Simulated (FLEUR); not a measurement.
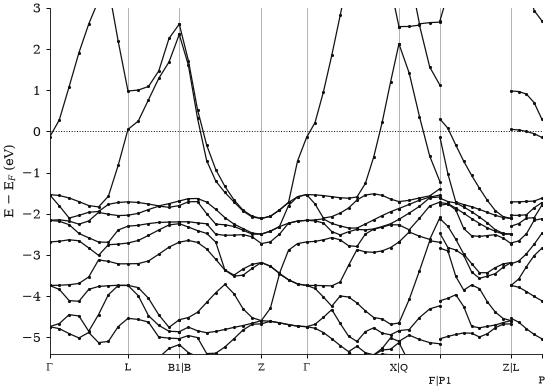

Band structure. Energies are counted from the Fermi level.

Which Bravais lattice do the labels of the path belong to?

A rhombohedral lattice: the path Γ–L–B1|B–Z–Γ–X|Q–F|P1–Z|L–P runs through the special points of its Brillouin zone.

The material is AuCu, space group R-3m, 2 atoms in the primitive cell; a = 2.886 Å, c = 12.769 Å (hexagonal axes).

FLEUR MaX-R8.1 (later development tree); PBEsol, all-electron, no spin polarisation, no spin-orbit coupling, 11×11×11 k mesh, Fermi-Dirac smearing of 0.05 eV.

Metal, semiconductor or insulator?

A metal: 2 bands cross the Fermi level along this path.

Spin-orbit coupling is left out, which matters for Au. The cell comes from a database of computed structures, and whether it is the stable form of this composition wasn't checked. Bands are joined in order of energy, so crossings between the computed points show as kinks or gaps. In reduced coordinates of the cell that was run, L is (0.5, 0, 0), B1 is (0.5, 0.192, −0.192), B is (0.808, 0.5, 0.192), Z is (0.5, 0.5, 0.5), X is (0.346, 0, −0.346), Q is (0.654, 0.346, 0), F is (0.5, 0.5, 0), P1 is (0.654, 0.654, 0.192) and P is (0.808, 0.346, 0.346).

The PBEsol band structure behind this (2 atoms in its input) needed 2 min of wall time on one thread of Arm Neoverse V2. Command: `inpgen -f crystal.txt -profile fastHighL; fleur_MPI; fleur_MPI (bands)`. The host was shared, so the time is rough.
